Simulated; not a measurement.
System: wurtzite CuI, space group P6_3mc, 4 atoms in the cell. The cell is scaled at fixed shape and fractional positions. At 28.51 Å³/atom, a = 4.310 Å, c = 7.090 Å (hexagonal axes). Method: LDA, built-in PAW set, no spin polarisation, no spin-orbit coupling, 10×10×5 k mesh, 420 eV cutoff, Fermi-Dirac smearing of 0.05 eV.

At 28.51 Å³/atom the lowest conduction level lies 0.92 eV (Γ) above the valence top at Γ.

How does this level move from 26.80 Å³/atom to 30.23 Å³/atom?

Answer. Γ falls by 0.31 eV. A straight line against ln V has a slope of −2.5 eV at Γ.

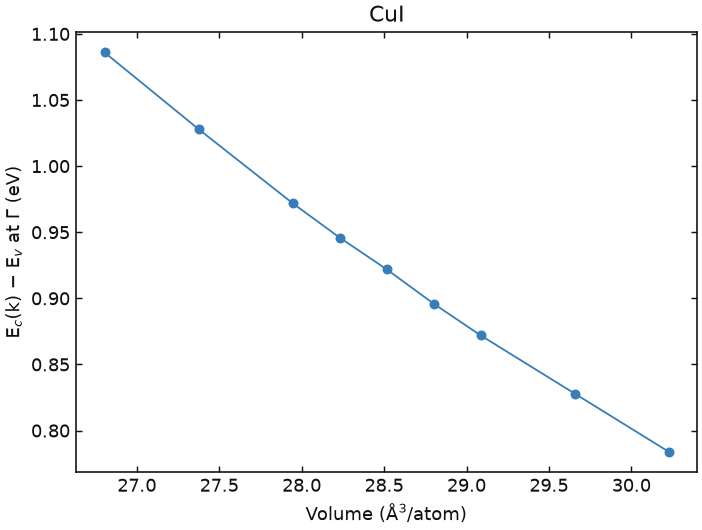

Lowest conduction level at Γ, counted from the valence-band top at Γ.

```csv
volume,Γ (eV),pressure (GPa)
26.80 Å³/atom,1.09,−2.9
27.37 Å³/atom,1.03,−3.7
27.94 Å³/atom,0.97,−4.4
28.23 Å³/atom,0.95,−4.7
28.51 Å³/atom,0.92,−5.0
28.80 Å³/atom,0.90,−5.2
29.09 Å³/atom,0.87,−5.5
29.66 Å³/atom,0.83,−6.0
30.23 Å³/atom,0.78,−6.3
```

The PAW data sets were made with another functional. Spin-orbit coupling is left out, which matters for I. LDA, GGA and most meta-GGA functionals understate gaps. The usual form of CuI is zincblende.

Cost: 9 timed runs behind this (inputs of 4 atoms) took 19 to 80 s of wall time each (median 23 s), on one thread of Arm Neoverse V2. Launch command: `dft run input.yaml --threads 1 --pin off --max-ram 4096MiB --backend cpu --events-out ev --progress --plain --runs-dir out`. The hosts were shared with other jobs. The program was a development build.
